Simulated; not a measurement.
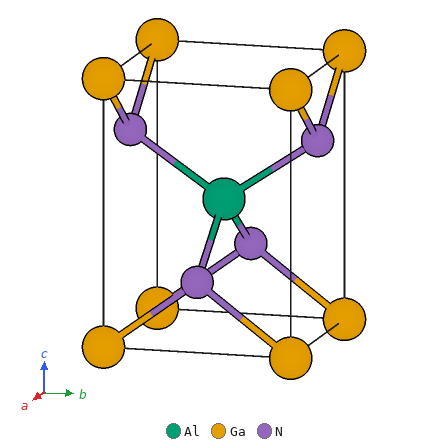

System: substitution (removed Ga, added Cr) in AlGaN₂. The picture shows the cell.

Starting cell:
```xyz
4
Lattice="3.1683 0.0000 0.0000 0.0000 3.1683 0.0000 0.0000 0.0000 4.4631" Properties=species:S:1:pos:R:3 pbc="T T T"
Al    1.5841    1.5841    2.2315
Ga    0.0000    0.0000    0.0000
N     1.5841    0.0000    3.2951
N     0.0000    1.5841    1.1680
```

Computed with an electronic-structure code: charge states of a point defect in a periodic supercell, each relaxed, energies over the elements' standard states with the Fermi level at the host's valence band top, point-charge and potential alignment terms added, no band filling term, levels over that top; plane waves with PAW datasets; energies extrapolated to zero smearing. Level: PBE, allowed.

- host atoms in supercell: 32
- wave cutoff: 420 eV
- k mesh: 4×4×4
- occupations: Gaussian
- smearing width: 0.01 eV
- k shift: (0.5, 0.5, 0.5) (mesh steps)
- start displacement: 0 Å
- defect kind: substitution
- removed element: Ga
- added element: Cr
- defect place: (0, 0, 0) (fraction of the host cell vector)
- host gap: 2.645 eV
- static dielectric xx yy zz: (9.62, 9.62, 9.67)

What does the calculation give for the formation energy of each charge state against the Fermi level?

The stable charge changes at 1.89 eV (+1/0) above the valence band top. Of the charges run, the lowest is +1 at the valence band top, +1 at mid-gap and 0 at the conduction band bottom, 2.65 eV higher. With the Fermi level at mid-gap the formation energy is 0.9 eV against the elements' standard states.

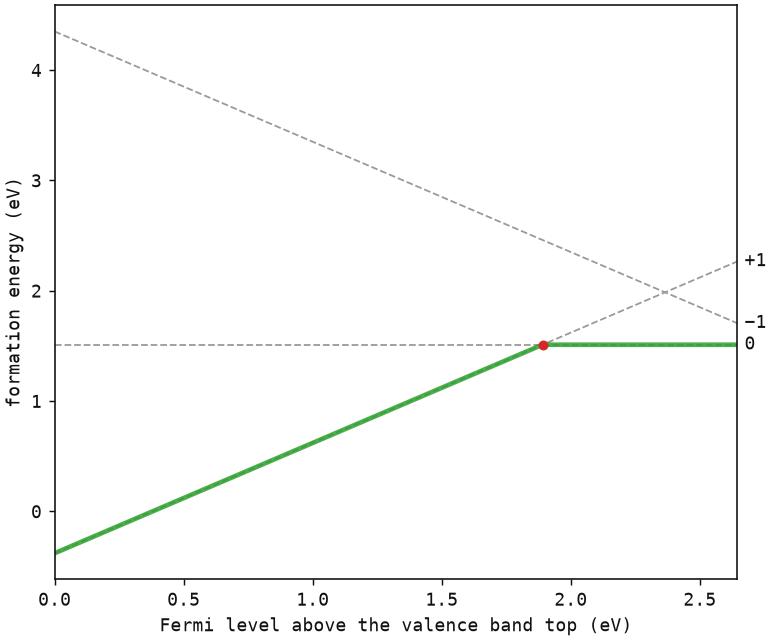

The thick line follows the lowest charge state; the axis spans the host's computed gap.

Keep in mind: a crossing between the sampled k points may be missed; another magnetic order may lie lower; charged cell in a neutralising background; narrow smearing for a metal; potential alignment in doubt; small supercell; symmetry that the supercell leaves at the site kept.

Wall times with 32 atoms in the input: PBE single point, 24 s; PBE relaxation (3 runs), 4.6 to 5.7 min each. They ran on 4 threads of Arm Neoverse V1. Launch command: `dft run input.yaml --threads 4 --pin off --max-ram 8192MiB --backend cpu --events-out ev --progress --plain --runs-dir out`. Each time covers all that its run computed. The machines were shared, and the program was a development build.
